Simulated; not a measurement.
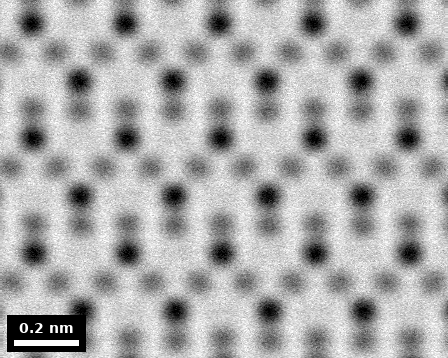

Phase-contrast TEM-like image of W (Pm-3n, No. 223). Simulated in the weak-phase-object approximation with neutral-atom potentials: 300 kV, Cs = 20 µm, defocus −75 Å (negative is underfocus), defocus spread 15 Å, aperture 1.36 1/Å. Shot noise and a slight drift were added. Atomic positions: coordinates from a relaxation with DFT, PBE, plane waves (420 eV) with PAW, scalar-relativistic.

```cif
data_structure
_symmetry_space_group_name_H-M 'P 1'
_symmetry_Int_Tables_number 1
_cell_length_a 5.0783
_cell_length_b 5.0783
_cell_length_c 5.0783
_cell_angle_alpha 90.000
_cell_angle_beta 90.000
_cell_angle_gamma 90.000
_cell_volume 130.97
loop_
_atom_site_label
_atom_site_type_symbol
_atom_site_fract_x
_atom_site_fract_y
_atom_site_fract_z
_atom_site_occupancy
W1 W 0.00000 0.00000 0.00000 1
W2 W 0.50000 0.50000 0.50000 1
W3 W 0.00000 0.50000 0.25000 1
W4 W 0.00000 0.50000 0.75000 1
W5 W 0.25000 0.00000 0.50000 1
W6 W 0.75000 0.00000 0.50000 1
W7 W 0.50000 0.75000 0.00000 1
W8 W 0.50000 0.25000 0.00000 1
```

Which beam direction gives this image, [211], [210], [221] or [001]? (Directions equivalent by symmetry count as one.)

[211]. The projected cells are 2.93 × 3.59 Å, 90° for [211]; 2.27 × 5.08 Å, 90° for [210]; 2.39 × 3.79 Å, 108° for [221]; 5.08 × 5.08 Å, 90° for [001], and the image repeats as the [211] one does.

Run time: the PBE relaxation behind this (8 atoms in its input) took 18 s on 2 threads (processor not recorded). The program was a development build.
